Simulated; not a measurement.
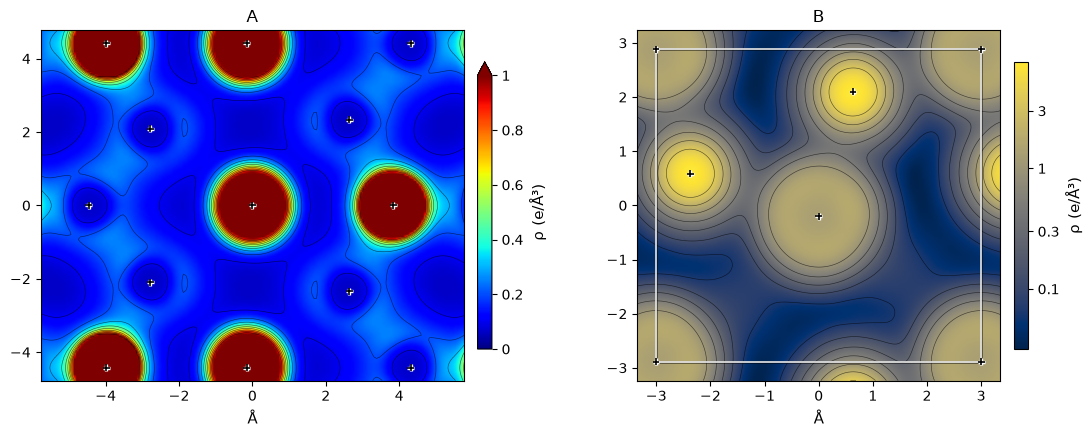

The valence pseudo-density of 2 systems, each on a plane through atoms (crosses mark nuclei in the plane).

The calculation used DFT PBE, scalar-relativistic, plane waves, PAW.

System 1: LaInO3, the (010) plane of the conventional cell. Space group Pnma.

```xyz
20
Lattice="6.0084 0.0000 0.0000 0.0000 8.3451 0.0000 0.0000 0.0000 5.7698" Properties=species:S:1:pos:R:3 pbc="T T T"
La    5.6763    2.0863    0.0985
La    3.3364    6.2588    2.9834
La    2.6721    2.0863    2.7863
La    0.3321    6.2588    5.6712
In    0.0000    0.0000    2.8849
In    3.0042    0.0000    0.0000
In    3.0042    4.1726    0.0000
In    0.0000    4.1726    2.8849
O     0.3002    2.0863    3.5716
O     2.7040    6.2588    0.6867
O     3.3045    2.0863    5.0830
O     5.7082    6.2588    2.1982
O     1.1854    0.5269    1.1256
O     1.8188    7.8182    4.0105
O     4.1896    3.6456    1.7593
O     4.8230    4.6995    4.6441
O     4.8230    7.8182    4.6441
O     4.1896    0.5269    1.7593
O     1.8188    4.6995    4.0105
O     1.1854    3.6456    1.1256
```

System 2: LaAl3Ag, the (101) plane of the conventional cell. Space group Cmcm; a generated structure, not necessarily the stable one.

### Which map belongs to which system?

Panel A is system 2, LaAl3Ag: the plane holds La, Al and Ag. Al–Al (2.68 Å): ρ is about 0.25 e/Å³ halfway. Panel B is system 1, LaInO3: the plane holds La and O. La–O (2.38 Å): ρ at the midpoint is about 0.49 e/Å³.

Cost: of two timed runs behind this (PBE cell relaxation; inputs of 10 to 20 atoms), the shorter took 33 s of wall time and the longer 2.2 min, on 4 to 8 threads of Intel Xeon 6975P-C (Granite Rapids) or Intel Xeon at 2.7 GHz. Launch command of the longer: `dft run input.yaml --threads 4 --pin off --max-ram 10240MiB --backend cpu --events-out ev --progress --plain --runs-dir out`. The hosts were shared with other jobs. The program was a development build.
